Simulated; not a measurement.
Run report: C, geometry relaxation (part 2 of 2)

The same run, continued: C (4 atoms in the cell); DFT, PBE, dispersion d3bj, plane waves, PAW, no spin polarisation; cutoff 420 eV, 9×9×4 k-mesh, Fermi–Dirac smearing of 0.15 eV. The structure derives from an entry of the Crystallography Open Database. The settings are looser than a standard set-up, so the numbers are not reference values.

Geometry of the input (Å; fractional positions):
```
2.4287  0.0000  0.0000
-1.2143  2.1033  0.0000
0.0000  0.0000  6.0809
C  0.0000  0.0000  0.7500
C  0.0000  0.0000  0.2500
C  0.3333  0.6667  0.7500
C  0.6667  0.3333  0.2500
```

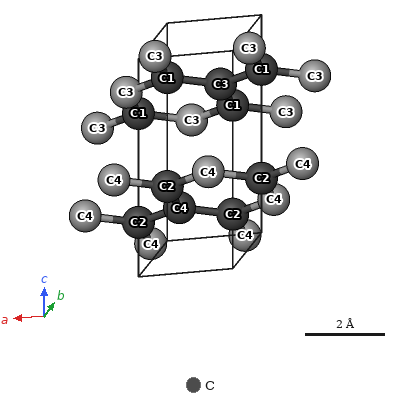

Figure 1. The geometry at step 2 of the log (ball-and-stick view of the cell of the calculation, seen at an oblique angle; neighbours outside the cell are drawn fainter; atoms are numbered from 1 in the order of the input).

## What the program printed, continued
```
relax step   4: F+E_penalty+E_count = -1004.24429538 eV  Δ(F+E_penalty+E_count) = +2.622e-4 eV  max|allowed force component| = 6.661e-16 eV/Å  Δτ_max = 0.0000 Å  P = +8.430 GPa  Ω = 31.062 Å³  fix = [volume]  reactions: volume +8.430 GPa  stress off target by 1.37e-1 GPa on what of the cell is left free  SCF on the basis re-selected at this cell (its energy is not comparable with the rows above)  (8 SCF iters)
basis re-selected at this cell: Δ(F+E_penalty+E_count) = +2.622e-4 eV, ΔP = +0.006 GPa vs the last step (what re-selecting the basis moved, of the pressure what is left beyond the Pulay correction that the steps carried, after the strain that the cell walked since its last selection, with what the two solves' SCF thresholds leave and, on support functions, any second-order correction that the steps lacked; it is no measure of the basis error at this ecutwfc). The dense FFT grid was sized anew with the basis: this SCF ran on 18×18×40 points, the steps before it on 18×18×45, so part of this shift can come from that change (see relax.cell in the input reference). This SCF's stress stands 1.37e-1 GPa from its target on what of the cell is left free (relax.cell.stress_tol is 1.00e-1 GPa) and its largest allowed force component is 6.66e-16 eV/Å (relax.f_tol is 1.00e-2 eV/Å): not within both, so this SCF does not close the relaxation
iter 1 solved again at ethr=3.67e-9 eV; its pass at ethr=3.10e-3 eV (dr2=5.87e-7 eV) is discarded
SCF iter   1: F=—  HF=-1004.244240 eV  |F-HF|=—  |Δ(HF+E_count)|=         —  Δρ=6.31e-5  dr2=7.73e-7  ethr=3.67e-9  ⟨swp⟩=2.2  Hψ=3285  notcnv=0
preconditioner: auto → none  [metal: Δε(μ)=0.010 eV  Ē_g=16.039 eV  σ=0.150 eV  W_gap=0.02  n_scr=4 (ndim 8)  ℏωp=26.7 eV  f_vac=0.000  D(μ)=0.21/eV (n_scr^D=2)]
SCF iter   2: F=—  HF=-1004.244304 eV  |F-HF|=—  |Δ(HF+E_count)|=   6.38e-5  Δρ=2.53e-5  dr2=9.54e-8  ethr=3.67e-9  ⟨swp⟩=2.1  Hψ=707  notcnv=0
iter 3 did not close the SCF: its close was put off for the readings that it lacked (scf_convergence_deferred on its scf_iter line)
SCF iter   3: F=-1004.244304 eV  HF=-1004.244304 eV  |F-HF|=9.63e-10  |Δ(HF+E_count)|=   5.87e-9  Δρ=3.51e-6  dr2=1.17e-9  ethr=5.96e-10  ⟨swp⟩=2.5  Hψ=727  notcnv=0
iter 4 did not close the SCF: its close was put off for the readings that it lacked (scf_convergence_deferred on its scf_iter line)
SCF iter   4: F=-1004.244304 eV  HF=-1004.244304 eV  |F-HF|=2.90e-11  |Δ(HF+E_count)|=  9.84e-10  Δρ=2.26e-7  dr2=4.37e-12  ethr=7.34e-12  ⟨swp⟩=2.8  Hψ=742  notcnv=0
iter 5 did not close the SCF: its close was put off for the readings that it lacked (scf_convergence_deferred on its scf_iter line)
SCF iter   5: F=-1004.244304 eV  HF=-1004.244304 eV  |F-HF|=2.73e-12  |Δ(HF+E_count)|=  2.83e-11  Δρ=6.43e-8  dr2=2.46e-13  ethr=1.00e-12  ⟨swp⟩=1.0  Hψ=432  notcnv=0
iter 6 did not close the SCF: its close was put off for the readings that it lacked (scf_convergence_deferred on its scf_iter line)
SCF iter   6: F=-1004.244304 eV  HF=-1004.244304 eV  |F-HF|=2.27e-13  |Δ(HF+E_count)|=  3.75e-12  Δρ=1.79e-8  dr2=7.84e-14  ethr=1.00e-12  ⟨swp⟩=1.0  Hψ=432  notcnv=0
SCF iter   7: F=-1004.244304 eV  HF=-1004.244304 eV  |F-HF|=0.00e0  |Δ(HF+E_count)|=  1.14e-13  Δρ=4.02e-9  dr2=2.10e-15  ethr=1.00e-12  ⟨swp⟩=1.0  Hψ=1008  notcnv=0
SCF 5 converged in 7 iterations: F = -1004.244304 eV  dr2 = 2.10e-15
  greatest PAW one-centre occupation: 0.677 electrons in one spin orbital (limit 2), on the C atom at site 1 (counted from 0), in its partial waves of l = 0
relax step   5: F+E_penalty+E_count = -1004.24430388 eV  Δ(F+E_penalty+E_count) = -8.497e-6 eV  max|allowed force component| = 1.850e-16 eV/Å  Δτ_max = 0.0000 Å  P = +8.320 GPa  Ω = 31.062 Å³  energy of the carried Pulay correction = +3.978e-6 eV  fix = [volume]  reactions: volume +8.320 GPa  (7 SCF iters, dr2 threshold 4.71e-8 eV, accepted)
iter 1 solved again at ethr=1.69e-7 eV; its pass at ethr=3.10e-3 eV (dr2=2.71e-5 eV) is discarded
SCF iter   1: F=—  HF=-1004.244246 eV  |F-HF|=—  |Δ(HF+E_count)|=         —  Δρ=2.04e-6  dr2=2.00e-10  ethr=1.69e-7  ⟨swp⟩=3.6  Hψ=3596  notcnv=0
eigensolver tolerance schedule: the retry pair's looser diagonalisation over-reported the residual by 135574.01 of it (diagonalisation noise at an unbounded share of the residual, at the tolerance the schedule requests for it); recorded, not acted on — ethr = c·dr2/N_el stays at c = 1.0e-1
SCF iter   2: F=—  HF=-1004.244313 eV  |F-HF|=—  |Δ(HF+E_count)|=   6.69e-5  Δρ=9.80e-7  dr2=4.73e-11  ethr=1.25e-12  ⟨swp⟩=4.1  Hψ=1175  notcnv=0
iter 3 did not close the SCF: its close was put off for the readings that it lacked (scf_convergence_deferred on its scf_iter line)
SCF iter   3: F=-1004.244313 eV  HF=-1004.244313 eV  |F-HF|=3.28e-10  |Δ(HF+E_count)|=  4.36e-10  Δρ=6.55e-7  dr2=1.96e-11  ethr=1.00e-12  ⟨swp⟩=2.0  Hψ=480  notcnv=0
iter 4 did not close the SCF: its close was put off for the readings that it lacked (scf_convergence_deferred on its scf_iter line)
SCF iter   4: F=-1004.244313 eV  HF=-1004.244313 eV  |F-HF|=7.96e-13  |Δ(HF+E_count)|=  3.53e-10  Δρ=3.68e-8  dr2=1.06e-13  ethr=1.00e-12  ⟨swp⟩=2.0  Hψ=684  notcnv=0
iter 5 did not close the SCF: its close was put off for the readings that it lacked (scf_convergence_deferred on its scf_iter line)
SCF iter   5: F=-1004.244313 eV  HF=-1004.244313 eV  |F-HF|=4.55e-13  |Δ(HF+E_count)|=  1.14e-13  Δρ=2.83e-8  dr2=4.64e-14  ethr=1.00e-12  ⟨swp⟩=1.0  Hψ=432  notcnv=0
iter 6 did not close the SCF: its close was put off for the readings that it lacked (scf_convergence_deferred on its scf_iter line)
SCF iter   6: F=-1004.244313 eV  HF=-1004.244313 eV  |F-HF|=0.00e0  |Δ(HF+E_count)|=  3.41e-13  Δρ=1.08e-8  dr2=6.58e-15  ethr=1.00e-12  ⟨swp⟩=1.0  Hψ=432  notcnv=0
SCF iter   7: F=-1004.244313 eV  HF=-1004.244313 eV  |F-HF|=0.00e0  |Δ(HF+E_count)|=  2.27e-13  Δρ=5.44e-9  dr2=2.51e-15  ethr=1.00e-12  ⟨swp⟩=1.6  Hψ=1050  notcnv=0
SCF 6 converged in 7 iterations: F = -1004.244313 eV  dr2 = 2.51e-15
relax step   6: F+E_penalty+E_count = -1004.24431253 eV  Δ(F+E_penalty+E_count) = -8.653e-6 eV  max|allowed force component| = 4.626e-16 eV/Å  Δτ_max = 0.0000 Å  P = +8.320 GPa  Ω = 31.062 Å³  fix = [volume]  reactions: volume +8.320 GPa  stress off target by 1.87e-3 GPa on what of the cell is left free  SCF on the basis re-selected at this cell (its energy is not comparable with the rows above)  (7 SCF iters)
basis re-selected at this cell: Δ(F+E_penalty+E_count) = -8.653e-6 eV, ΔP = -0.000 GPa vs the last step (what re-selecting the basis moved, of the pressure what is left beyond the Pulay correction that the steps carried, after the strain that the cell walked since its last selection, with what the two solves' SCF thresholds leave and, on support functions, any second-order correction that the steps lacked; it is no measure of the basis error at this ecutwfc). This SCF's stress stands 1.87e-3 GPa from its target on what of the cell is left free (relax.cell.stress_tol is 1.00e-1 GPa) and its largest allowed force component is 4.63e-16 eV/Å (relax.f_tol is 1.00e-2 eV/Å): within both
SCF converged after 7 iterations
Free energy (F): -1004.244313 eV
Harris-Foulkes:  -1004.244313 eV  (|F-HF|=0.00e0)
Internal energy: -1004.231078 eV  (E = F + TS)
E sigma→0 (E₀):  -1004.237695 eV
Entropy (-TS):   -0.013235 eV (-3.309 meV/atom)
Fermi energy:    8.456743 eV
--- Per-component energies (eV) ---
  E_band       = -10.830742
  E_kinetic    = 366.691489
  E_local      = -501.206030  (includes V_loc(G=0)·N_el)
  E_nonlocal   = 109.821353
  E_hartree    = 140.201959
  E_xc         = -192.966982
  E_vxc        = -239.050485  (∫ρ·V_xc dr)
  E_paw        = -397.603893  (= ΣΔE_a)
  E_vpaw       = -27.491017  (= ΣTr[D̂ρ^β])
  E_aug_tail   = 0.000030  (compensation charges beyond the density's cutoff)
  E_ewald      = -528.454716
  E_disp       = -0.714288  (pairwise vdW)
  E_smearing   = -0.013235  (= −TS)
  E_closure    = -0.000000  (closes the sum)
  Σ components = -1004.244313   (vs F -1004.244313, Δ=0.00e0)
--- Forces (eV/Å), atoms counted from 1 ---
  atom   1  C      0.00000000    -0.00000000     0.00000000
  atom   2  C     -0.00000000     0.00000000    -0.00000000
  atom   3  C      0.00000000     0.00000000    -0.00000000
  atom   4  C     -0.00000000    -0.00000000     0.00000000
  max |Σ_I F_I| component: 7.40e-17 eV/Å
--- Stress (GPa, compression-positive) ---
        8.320890       0.000000      -0.000000
        0.000000       8.320890      -0.000000
       -0.000000      -0.000000       8.318086
  P = ⅓ Tr σ = 8.3200 GPa (83.200 kbar)
--- Band table (eV; the first three rows and the last of 36) ---
  k-point 0: bands = ["-11.4774", "-10.7828", "-0.7260", "2.6758", "5.4896", "5.4896", "5.5464", "5.5464", "14.0014", "16.9268", "16.9268", "17.0595"]
  k-point 1: bands = ["-11.3868", "-10.8976", "-0.3079", "2.0514", "5.4981", "5.4981", "5.5385", "5.5385", "15.0841", "16.9450", "16.9450", "17.0402"]
  k-point 2: bands = ["-11.1542", "-11.1542", "0.7781", "0.7781", "5.5177", "5.5177", "5.5177", "5.5177", "16.9909", "16.9909", "16.9909", "16.9909"]
  k-point 35: bands = ["-4.1329", "-4.1329", "-4.1107", "-4.1107", "-2.1658", "-2.1658", "8.4625", "8.4625", "8.5114", "8.5114", "18.6530", "18.6530"]
--- Relaxed structure (4 steps of the walk, 4 accepted, 2 SCFs on fresh bases) ---
  F+E_penalty+E_count = -1004.24431253 eV   max|allowed force component| = 4.626e-16 eV/Å   (the final SCF, on the basis selected at the relaxed cell)
  cell:  # Å, volume = 31.0619 Å³
    - [2.451161202749903, -2.913504693860095e-11, -4.906297089029466e-30]
    - [-1.22558060134972, 2.1227678703668027, 3.5738410503136353e-19]
    - [-2.9804914460702463e-33, 1.0332514604678213e-18, 5.969722103106368]
  atoms:
    - { symbol: C, position: [2.1209303512564435e-32, 1.7092628256436718e-32, 0.75] }
    - { symbol: C, position: [-3.7928782842276126e-32, -2.0029671421627253e-32, 0.24999999999999997] }
    - { symbol: C, position: [0.33333333333333326, 0.6666666666666666, 0.75] }
    - { symbol: C, position: [0.6666666666666667, 0.33333333333333326, 0.24999999999999997] }
```

## Trajectory as extended XYZ (Å, eV, eV/Å), 6 frames, from step=1 to step=6
```
4
Lattice="2.4287 0.0000 0.0000 -1.2143 2.1033 0.0000 0.0000 0.0000 6.0809" Properties=species:S:1:pos:R:3:forces:R:3 step=1 energy=-1004.21474 pressure_GPa=17.54
C     0.0000    0.0000    4.5607    0.0000   0.0000   0.0000
C     0.0000    0.0000    1.5202    0.0000   0.0000   0.0000
C     0.0000    1.4022    4.5607    0.0000   0.0000   0.0000
C     1.2143    0.7011    1.5202    0.0000   0.0000   0.0000
4
Lattice="2.4468 0.0000 0.0000 -1.2234 2.1190 0.0000 0.0000 0.0000 5.9912" Properties=species:S:1:pos:R:3:forces:R:3 step=2 energy=-1004.24350 pressure_GPa=10.07
C     0.0000    0.0000    4.4934    0.0000   0.0000   0.0000
C     0.0000    0.0000    1.4978    0.0000   0.0000   0.0000
C     0.0000    1.4126    4.4934    0.0000   0.0000   0.0000
C     1.2234    0.7063    1.4978    0.0000   0.0000   0.0000
4
Lattice="2.4509 0.0000 0.0000 -1.2254 2.1225 0.0000 0.0000 0.0000 5.9711" Properties=species:S:1:pos:R:3:forces:R:3 step=3 energy=-1004.24456 pressure_GPa=8.42
C     0.0000    0.0000    4.4783    0.0000   0.0000   0.0000
C     0.0000    0.0000    1.4928    0.0000   0.0000   0.0000
C     0.0000    1.4150    4.4783    0.0000   0.0000   0.0000
C     1.2254    0.7075    1.4928    0.0000   0.0000   0.0000
4
Lattice="2.4509 0.0000 0.0000 -1.2254 2.1225 0.0000 0.0000 0.0000 5.9711" Properties=species:S:1:pos:R:3:forces:R:3 step=4 energy=-1004.24429 pressure_GPa=8.43
C     0.0000    0.0000    4.4783    0.0000   0.0000   0.0000
C     0.0000    0.0000    1.4928    0.0000   0.0000   0.0000
C     0.0000    1.4150    4.4783    0.0000   0.0000   0.0000
C     1.2254    0.7075    1.4928    0.0000   0.0000   0.0000
4
Lattice="2.4512 0.0000 0.0000 -1.2256 2.1228 0.0000 0.0000 0.0000 5.9697" Properties=species:S:1:pos:R:3:forces:R:3 step=5 energy=-1004.24430 pressure_GPa=8.32
C     0.0000    0.0000    4.4773    0.0000   0.0000   0.0000
C     0.0000    0.0000    1.4924    0.0000   0.0000   0.0000
C     0.0000    1.4152    4.4773    0.0000   0.0000   0.0000
C     1.2256    0.7076    1.4924    0.0000   0.0000   0.0000
4
Lattice="2.4512 0.0000 0.0000 -1.2256 2.1228 0.0000 0.0000 0.0000 5.9697" Properties=species:S:1:pos:R:3:forces:R:3 step=6 energy=-1004.24431 pressure_GPa=8.32
C     0.0000    0.0000    4.4773    0.0000   0.0000   0.0000
C     0.0000    0.0000    1.4924    0.0000   0.0000   0.0000
C     0.0000    1.4152    4.4773    0.0000   0.0000   0.0000
C     1.2256    0.7076    1.4924    0.0000   0.0000   0.0000
```

## Summary

| quantity | value |
| --- | --- |
| outcome | converged |
| space group (tolerance 0.01 Å) | P6₃/mmc (194) |
| electrons treated | 16 |
| free energy | −1004.2443 eV |
| Fermi energy | 8.457 eV |
| gap on the k-point mesh | none (metallic) |
| pressure | 8.32 GPa |
| final volume | 31.06 Å³ |
| largest force (length of the vector) at the end | under 0.001 eV/Å |
| final cell | a = 2.451 Å, b = 2.451 Å, c = 5.970 Å, α = 90.00°, β = 90.00°, γ = 120.00° |
| hardware | 1 thread of Intel Xeon @ 2.50GHz (Skylake/Cascade Lake), 64 GiB of memory available, shared host |
| wall time | 6.5 s |
| peak memory | 0.33 GiB |

## Notes

Settings noted for this run: volume x 0.88, shape and atoms relaxed. These settings are looser than, or depart from, a standard set-up, so the numbers are not reference values for this system. Results are sensitive to the k-point mesh.
